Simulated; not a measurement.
System: MgSi, space group P4/mmm (No. 123).

The given structure:
```
CELL_PARAMETERS angstrom
2.90839 0.00000 0.00000
0.00000 2.90839 0.00000
0.00000 0.00000 4.10343
ATOMIC_POSITIONS crystal
Mg 0.00000 0.00000 0.00000
Si 0.50000 0.50000 0.50000
```

Calculation: deformation of a crystal at fixed volume, lengths along the axis scaled against those across it, fractional coordinates fixed, by plane-wave density functional theory with PAW datasets, free energies less that of the undisturbed cell, pressure positive in compression; scalar-relativistic. Level: r2SCAN, no spin polarisation.

```
       setting                              value
   wave cutoff                             500 eV
        k mesh                           18×18×14
   occupations                           Gaussian
smearing width                            0.15 eV
       k shift             (0, 0, 0) (mesh steps)
         start                           as given
          path                         tetragonal
axis direction  (0, 0, 1) (Cartesian unit vector)
```

What does the calculation give for the energy change and pressure against relative axial ratio? The relative axial ratio takes the values 0.80, 0.85, 0.92, 0.96, 1.00, 1.05, 1.10, 1.20, 1.30.

The energy change is 57 meV/atom at relative axial ratio 0.80 and 191 meV/atom at 1.30; the lowest computed point is at relative axial ratio 0.96 (−7 meV/atom), in a single well. The pressure goes from 1.636 GPa at relative axial ratio 0.80 to −0.325 GPa at 1.30, not monotonically, with a low of −1.762 GPa at 1.10, and changes sign near 0.91.

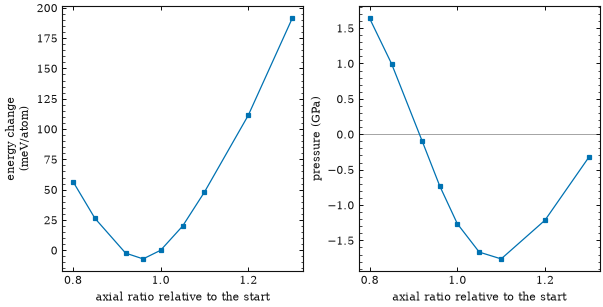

Keep in mind: reference crystal is not relaxed; the atomic fractions, and in a volume scan the shape, are frozen while scaling, which makes layered, chain and framework solids too stiff.

Run times: 9 of the runs behind this (r2SCAN single point; inputs of 2 atoms) took 5.3 to 6.3 s of wall time each (median 5.8 s), on one thread (processor not recorded). The program was a development build.
